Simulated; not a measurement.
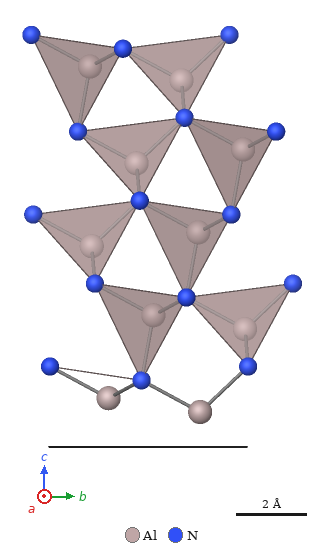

The starting point is a (1 0 1) slab of AlN as cut from the relaxed bulk. The picture is a polyhedral view of the 2 × 1 repeat of the cell, outlined in the plane, without the vacuum, seen along the a axis.

All numbers below come from an electronic-structure code, DFT PBEsol, scalar-relativistic, plane waves, PAW. Set-up: plane-wave cutoff 420 eV; occupations gaussian; no spin polarisation. The k-mesh is chosen for each cell (12×12×6, 9×5×1). Smearing widths differ between the runs.

The variant: The atoms of the slab are relaxed at the bulk's in-plane cell.

Input file:
```yaml
crystal:
  lattice:
    - [3.1136926474, 0.0, 0.0]
    - [-1.5568463237, 5.6661937745, 0.0]
    - [0.0, 0.0, 25.7875969066]
  atoms:
    - { symbol: Al, position: [0.8815300833, 0.7630601666, 0.2908374917] }
    - { symbol: Al, position: [0.1504034186, 0.3008068372, 0.3061652984] }
    - { symbol: "N", position: [0.7337940146, 0.4675880292, 0.3259673393] }
    - { symbol: "N", position: [0.0026673499, 0.0053346997, 0.3412951461] }
    - { symbol: Al, position: [0.4947700948, 0.9895401897, 0.3828043322] }
    - { symbol: Al, position: [0.7636434301, 0.5272868602, 0.398132139] }
    - { symbol: "N", position: [0.3470340261, 0.6940680523, 0.4179341799] }
    - { symbol: "N", position: [0.6159073614, 0.2318147228, 0.4332619866] }
    - { symbol: Al, position: [0.1080101063, 0.2160202127, 0.4747711728] }
    - { symbol: Al, position: [0.3768834416, 0.7537668832, 0.4900989796] }
    - { symbol: "N", position: [0.9602740376, 0.9205480753, 0.5099010204] }
    - { symbol: "N", position: [0.2291473729, 0.4582947458, 0.5252288272] }
    - { symbol: Al, position: [0.7212501178, 0.4425002357, 0.5667380134] }
    - { symbol: Al, position: [0.9901234531, 0.9802469062, 0.5820658201] }
    - { symbol: "N", position: [0.5735140491, 0.1470280983, 0.601867861] }
    - { symbol: "N", position: [0.8423873844, 0.6847747688, 0.6171956678] }
    - { symbol: Al, position: [0.3344901294, 0.6689802587, 0.6587048539] }
    - { symbol: Al, position: [0.6033634646, 0.2067269292, 0.6740326607] }
    - { symbol: "N", position: [0.1867540607, 0.3735081213, 0.6938347016] }
    - { symbol: "N", position: [0.4556273959, 0.9112547918, 0.7091625083] }
basis:
  ecutwfc: 420
kpoints:
  mp_grid: { grid: [9, 5, 1] }
hamiltonian:
  xc: pbesol
scf:
  occupations: { method: gaussian, width: 0.05 }
output:
  forces: true
  eigenvalues: true
  write_density: true
  write_potential: true
  elf: true
  volumetric_format: npy
relax:
  adjacent_minimum: "off"
  f_tol: 0.02
  max_steps: 60
efield:
  axis: 3
  dipole_correction: true
  ramp_width: 0.04
```

Run as
```bash
dft run input.yaml --threads 2 --pin off --max-ram 5120MiB --backend cpu --events-out ev --progress --plain --runs-dir out
```

> What does the calculation give for the changed structure?

The surface energy (mean of the two faces) falls from 5.20 to 4.85 J/m². The top spacing, between the N and N planes, goes from 0.40 to 0.57 Å (+43.1 %), the bottom one (Al to Al) from 0.40 to 0.82 Å (+108.3 %). The lattice vectors keep their values. Al2 moves most relative to the layer's centre: 0.31 Å at 19° to the normal (+c side). By element the largest moves are Al 0.31 Å, N 0.28 Å. Near-neighbour distances before and after: Al–N 1.891 → 1.811 to 2.033 Å, Al–N 1.904 → 1.818 to 1.979 Å.

Drawn alike, the variant:

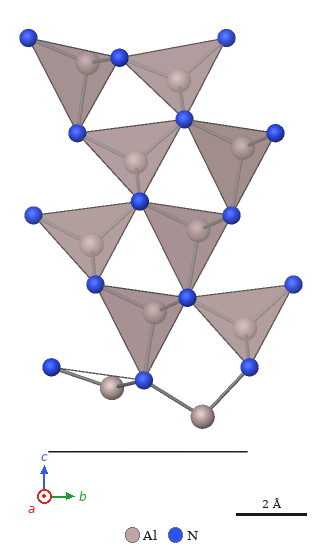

Wall time of the runs with 20 atoms in the input, where recorded: PBEsol single point, 64 s; PBEsol relaxation, 7.2 min. They ran on 2 threads of Arm Neoverse V2. This isn't a like-for-like benchmark. The hosts were shared with other jobs. The program was a development build.
